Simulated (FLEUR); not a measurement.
**A series of single points on Ge**

System: Ge (2 atoms in the cell).
Method: Kohn-Sham DFT of a periodic cell, PW91, all-electron, no spin polarisation (FLEUR MaX-R8.1 (later development tree)).

The 5 runs differ only in the geometry, by an even scaling of the cell at fixed fractional positions. The structure derives from an entry of the Crystallography Open Database.

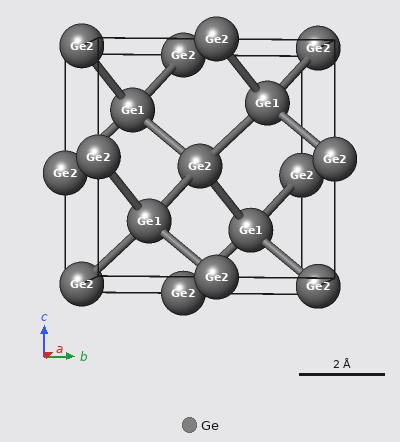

Figure 1. The structure of run 3 (ball-and-stick view of the cell 4 times as large as that of the calculation, set on its symmetry axes, seen at an oblique angle; atoms are numbered from 1 in the order of the input).

**Input of run 3**
```
<?xml version="1.0" encoding="UTF-8" standalone="no"?>
<fleurInput fleurInputVersion="0.39">
   <comment>
      Ge                                                                                                  
   </comment>
   <calculationSetup>
      <cutoffs Kmax="3.99" Gmax="12.4" GmaxXC="12.4" numbands="0"/>
      <scfLoop itmax="60" minDistance="0.00001" maxIterBroyd="15" imix="Anderson" alpha="0.05" precondParam="0.0" spinf="2.0" sdNocoIR="T"/>
      <coreElectrons ctail="T" frcor="F" kcrel="0" coretail_lmax="0"/>
      <xcFunctional name="pw91" relativisticCorrections="F"/>
      <magnetism jspins="1"/>
      <soc l_soc="F" theta="0.0" phi="0.0" spav="F"/>
      <expertModes spex="0" secvar="F"/>
      <geometryOptimization l_f="F" forcealpha="1.0" forcemix="BFGS" epsdisp="0.00001" epsforce="0.00001"/>
      <ldaU l_linMix="F" mixParam="0.05" spinf="1.0"/>
   </calculationSetup>
   <cell>
      <bzIntegration valenceElectrons="44.0" mode="hist" fermiSmearingEnergy="0.00183747">
         <kPointListSelection listName="default-1"/>
         <!-- k-points included here -->
         <xi:include xmlns:xi="http://www.w3.org/2001/XInclude" href="kpts.xml"> </xi:include>
      </bzIntegration>
      <!-- symmetry operations included here -->
      <xi:include xmlns:xi="http://www.w3.org/2001/XInclude" href="sym.xml"> </xi:include>
      <bulkLattice scale="1.0000000000">
         <bravaisMatrix>
            <row-1>    0.0000000000000000     5.3458651311421859     5.3458651311421859</row-1>
            <row-2>    5.3458651311421859     0.0000000000000000     5.3458651311421859</row-2>
            <row-3>    5.3458651311421859     5.3458651311421859     0.0000000000000000</row-3>
         </bravaisMatrix>
      </bulkLattice>
   </cell>
   <atomSpecies>
      <species name="Germanium (Ge)" element="Ge" atomicNumber="32">
         <mtSphere radius="2.08" gridPoints="707" logIncrement="0.017"/>
         <atomicCutoffs lmax="9" lnonsphr="7"/>
         <electronConfig flipSpins="F">
            <coreConfig>(1s1/2) (2s1/2) (2p1/2) (2p3/2)</coreConfig>
            <valenceConfig>(3s1/2) (3p1/2) (3p3/2) (4s1/2) (3d3/2) (3d5/2) (4p1/2) (4p3/2)</valenceConfig>
            <stateOccupation state="(4p1/2)" spinUp="0.333333" spinDown="0.333333"/>
            <stateOccupation state="(4p3/2)" spinUp="0.666667" spinDown="0.666667"/>
         </electronConfig>
         <energyParameters s="4" p="4" d="3" f="4"/>
         <lo type="SCLO" l="0" n="3" eDeriv="0"/>
         <lo type="SCLO" l="1" n="3" eDeriv="0"/>
         <lo type="SCLO" l="1" n="3" eDeriv="1"/>
         <lo type="HELO" l="2" n="4" eDeriv="0"/>
         <lo type="HELO" l="2" n="4" eDeriv="1"/>
         <lo type="SCLO" l="3" n="4" eDeriv="2"/>
      </species>
   </atomSpecies>
   <atomGroups>
      <atomGroup species="Germanium (Ge)">
         <relPos label="                   1">-3.000/8.000 -3.000/8.000 -3.000/8.000</relPos>
         <relPos label="                   2">3.000/8.000 3.000/8.000 3.000/8.000</relPos>
         <force calculate="T" relaxXYZ="TTT"/>
      </atomGroup>
   </atomGroups>
   <output dos="F" band="F" slice="F">
      <checks vchk="F" cdinf="F"/>
      <bandDOS minEnergy="-.5*Htr" maxEnergy="0.5*Htr" sigma="0.015" storeEVData="T"/>
      <vacuumDOS vacdos="F" integ="F" star="F" nstars="0" locx1="0.0" locy1="0.0" locx2="0.0" locy2="0.0" nstm="0" tworkf="0.0"/>
      <unfoldingBand unfoldBand="F" supercellX="1" supercellY="1" supercellZ="1"/>
      <plotting iplot="0" polar="F">
         <plot TwoD="T" vec1="  1.0  0.0  0.0" vec2="  0.0  1.0  0.0" vec3="  0.0  0.0  1.0" zero="  0.0  0.0  0.0" file="plot"/>
      </plotting>
      <chargeDensitySlicing numkpt="0" minEigenval="0.0" maxEigenval="0.0" nnne="0" pallst="F"/>
      <specialOutput eonly="F"/>
      <moessbauerParams electricFieldGradient="T" isomerShift="T" coreHyperfine="T" valenceHyperfine="T"/>
      <magneticCircularDichroism mcd="F" energyLo="-10.0" energyUp="0.0"/>
   </output>
  <!-- We include the file relax.xml here to enable relaxations (see documentation) -->
  <xi:include xmlns:xi="http://www.w3.org/2001/XInclude" href="relax.xml"> <xi:fallback/> </xi:include>
</fleurInput>
```

Command:
```bash
inpgen -f crystal.txt -profile fastHighL; fleur_MPI
```

Lattice vectors (Å) and fractional positions of run 3:
```
   0.000000    2.828910    2.828910
   2.828910    0.000000    2.828910
   2.828910    2.828910    0.000000
Ge  0.750000  0.750000  0.750000
Ge  0.500000  0.500000  0.500000
```

Run 2 has the same physical settings and fractional positions; its lattice vectors (Å) are:
```
   0.000000    2.790677    2.790677
   2.790677    0.000000    2.790677
   2.790677    2.790677    0.000000
```

**Results, with one run withheld**

| run | volume per atom (Å³) | free energy per atom, from the lowest run given (meV) | gap on the mesh (eV) |
| --- | --- | --- | --- |
| 1 | 21.281 | 61.99 | 0.35 |
| 2 | 21.733 | ? | ? |
| 3 | 22.639 | 11.92 | 0.00 |
| 4 | 23.545 | 0.63 | 0.00 |
| 5 | 23.997 | 0.00 | 0.00 |

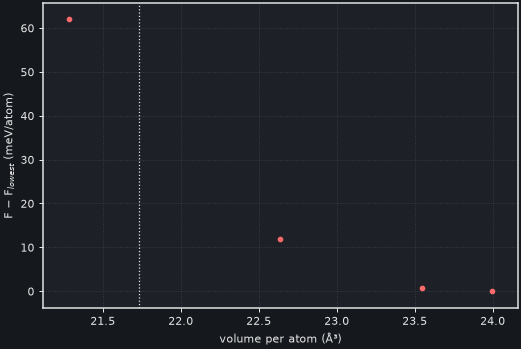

Figure 2. Free energy per atom of the runs given; the dotted line marks run 2.

Fit the runs given and predict run 2.

A quadratic polynomial in V^(−2/3) (the Birch–Murnaghan form), fitted to the 4 runs given, misses them by at most 0.16 meV per atom. With x = V^(−2/3) − 0.12428 Å⁻², it reads F = 8.3757 + 4880 x + 6.982e+05 x² (meV per atom). At run 2 it gives 40.40 meV per atom, and the run itself gives 40.10. The fit has its minimum at 23.822 Å³ per atom, where V d²F/dV² gives 60.9 GPa: the bulk modulus at this level, since symmetry fixes the shape and the positions. The gap on the mesh lies between 0.00 eV (run 3) and 0.35 eV (run 1); run 2 has 0.29 eV. These are gaps of this functional on this mesh, which can miss the band edges; they aren't the measured gap.

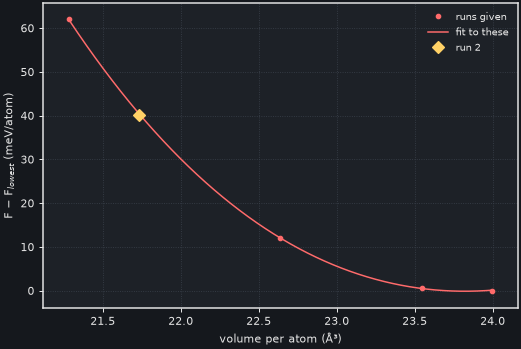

Figure 3. The fit and the withheld run.

**Output (run 2)**
```
Welcome to FLEUR        (www.flapw.de)
      MaX-Release 8.1          (www.max-centre.eu)

 ========== k-point set info ==========
 Selected k-point list: default-1
 k-point list type: mesh
 8 x 8 x 8
 Number of k points: 29

 ------------Calculation Setup---------------------------
 Number of MPI-tasks      :            1
 Number of PE/node        :            1
 Number of OMP-threads    :            1
 Most efficient MPI parallelization for:
           1          29
 Additional eigenvalue parallelization possible
 Number of basis functions:          416
 Approximate size of matrices (H+S) per k-point:         0.003 GB
 --------------------------------------------------------

 Iteration:     1   Distance:       6.87919143 me/bohr^3

 Iteration:     2   Distance:       6.43758703 me/bohr^3

 Iteration:     3   Distance:       2.43451732 me/bohr^3

 Iteration:     4   Distance:       0.41443207 me/bohr^3

 Iteration:     5   Distance:       0.36111023 me/bohr^3

 Iteration:     6   Distance:       0.04995472 me/bohr^3

 Iteration:     7   Distance:       0.06610518 me/bohr^3

 Iteration:     8   Distance:       0.00754606 me/bohr^3

 Iteration:     9   Distance:       0.00183253 me/bohr^3

 Iteration:    10   Distance:       0.00072714 me/bohr^3

 Iteration:    11   Distance:       0.00007184 me/bohr^3

 Iteration:    12   Distance:       0.00007162 me/bohr^3

 Iteration:    13   Distance:       0.00000249 me/bohr^3

 ********************************************************************
 Run finished successfully
 Stop message:
   all done
 ********************************************************************
```

Timing: 5 timed runs behind this (PW91 equation of state; inputs of 2 atoms) took 20 to 24 s of wall time each (median 21 s), on one thread of Arm Neoverse V1. The hosts were shared, so the times are rough.
